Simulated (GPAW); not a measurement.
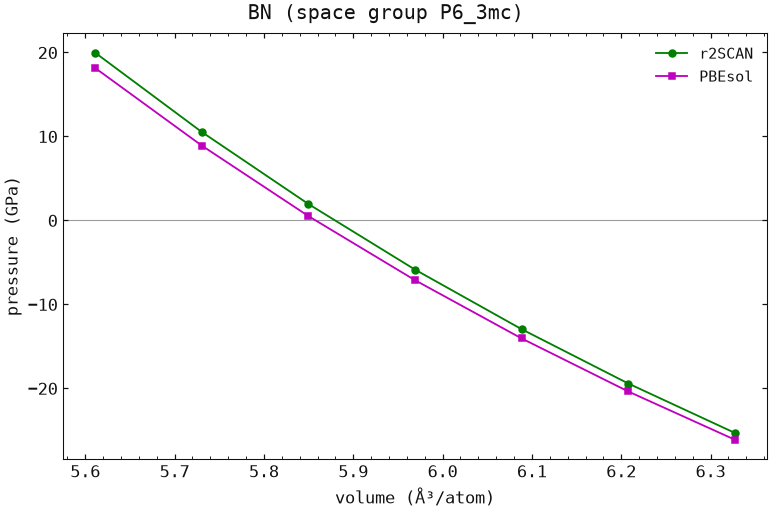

The plot gives the computed pressure against volume, with one curve for each functional, for BN (space group P6_3mc).

Computed with GPAW 26.7.0: PAW DFT in plane waves, on a grid or in atomic orbitals, no spin polarisation; energies at scaled volumes of the given cell, shape and fractions fixed, counted from the fit's minimum, third-order Birch-Murnaghan fit. All runs: no spin polarisation.

occupations Fermi–Dirac; smearing width 0.05 eV; wave cutoff 800 eV.

Settings that differ: r2SCAN: k mesh 10×10×5, potentials GPAW-PAW-data-sets-(gpaw-data-1.2.1); PBEsol: k mesh 12×12×6, potentials PAW-data-sets-made-by gpaw-setup-for-the-functional.

Order the curves by fitted equilibrium volume, smallest first.

Answer. PBEsol 5.879, r2SCAN 5.898 Å³/atom.

For r2SCAN: what does the pressure do across the range?

Answer. It falls from 19.98 GPa at volume 5.6110 Å³/atom to −25.32 GPa at 6.3273 Å³/atom, and changes sign near 5.88 Å³/atom.

Note: the fit and the printed pressures may not fully agree, or the minimum may lie near the end of the range (r2SCAN); the atomic fractions, and in a volume scan the shape, are frozen while scaling, which makes layered, chain and framework solids too stiff.

The computed values:

r2SCAN:
```json
{"volume (Å³/atom)": "5.6110", "pressure (GPa)": "19.98"}
{"volume (Å³/atom)": "5.7303", "pressure (GPa)": "10.54"}
{"volume (Å³/atom)": "5.8497", "pressure (GPa)": "1.96"}
{"volume (Å³/atom)": "5.9691", "pressure (GPa)": "-5.86"}
{"volume (Å³/atom)": "6.0885", "pressure (GPa)": "-12.96"}
{"volume (Å³/atom)": "6.2079", "pressure (GPa)": "-19.43"}
{"volume (Å³/atom)": "6.3273", "pressure (GPa)": "-25.32"}
```

PBEsol:
```json
{"volume (Å³/atom)": "5.6110", "pressure (GPa)": "18.16"}
{"volume (Å³/atom)": "5.7303", "pressure (GPa)": "8.92"}
{"volume (Å³/atom)": "5.8497", "pressure (GPa)": "0.52"}
{"volume (Å³/atom)": "5.9691", "pressure (GPa)": "-7.12"}
{"volume (Å³/atom)": "6.0885", "pressure (GPa)": "-14.06"}
{"volume (Å³/atom)": "6.2079", "pressure (GPa)": "-20.38"}
{"volume (Å³/atom)": "6.3273", "pressure (GPa)": "-26.13"}
```

Wall-clock times with 4 atoms in the input: r2SCAN equation of state, 3.5 min on 4 MPI ranks of AMD EPYC 7R43 (Zen 3); PBEsol equation of state, 5 min on one thread of Intel Xeon Platinum 8259CL (Skylake/Cascade Lake). This isn't a like-for-like benchmark. The hosts were shared with other jobs, which can slow a run.
